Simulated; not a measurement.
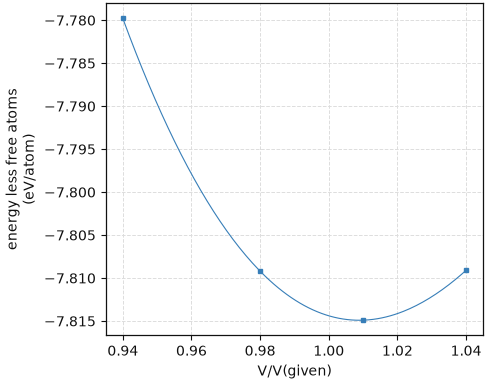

The plot gives the computed energy less free atoms against V/V(given).

Method: periodic Kohn-Sham DFT of a crystal at fixed atoms, scaled to the stated factor times the given cell; pressure positive in compression, energy less spherical unpolarised free atoms. Level: PBE.

**For which of these solids was it computed?**
A. SnS₂, P-3m1 (No. 164), 20.5 Å³/atom
B. BaTiO₃, Pm-3m (No. 221), 12.9 Å³/atom
C. Sn, I4_1/amd (No. 141), 27.0 Å³/atom

B, BaTiO₃: energy less free atoms from −7.8149 eV/atom to −7.7798 eV/atom. The others give: Sn, energy less free atoms from −3.7848 eV/atom to −3.7276 eV/atom; SnS₂, energy less free atoms from −4.3360 eV/atom to −4.1994 eV/atom.

For BaTiO₃, limits of the calculation: no spin-orbit coupling on heavy atoms.

For Sn, limits of the calculation: the atomic fractions, and in a volume scan the shape, are frozen while scaling, which makes layered, chain and framework solids too stiff.

For SnS₂, limits of the calculation: the volumes run don't bracket the minimum of the energy, so any equilibrium value is extrapolated; the atomic fractions, and in a volume scan the shape, are frozen while scaling, which makes layered, chain and framework solids too stiff.

Timing: 12 timed runs behind this (inputs of 2 to 5 atoms) took 15 to 64 s of wall time each (median 17 s), on 1 to 2 threads of Arm Neoverse V2 or Intel Xeon 6975P-C (Granite Rapids). Launch command of the longest: `dft run input.yaml --threads 1 --pin off --max-ram 3072MiB --backend cpu --events-out ev --progress --plain --runs-dir out`. The hosts were shared, and the program was a development build.
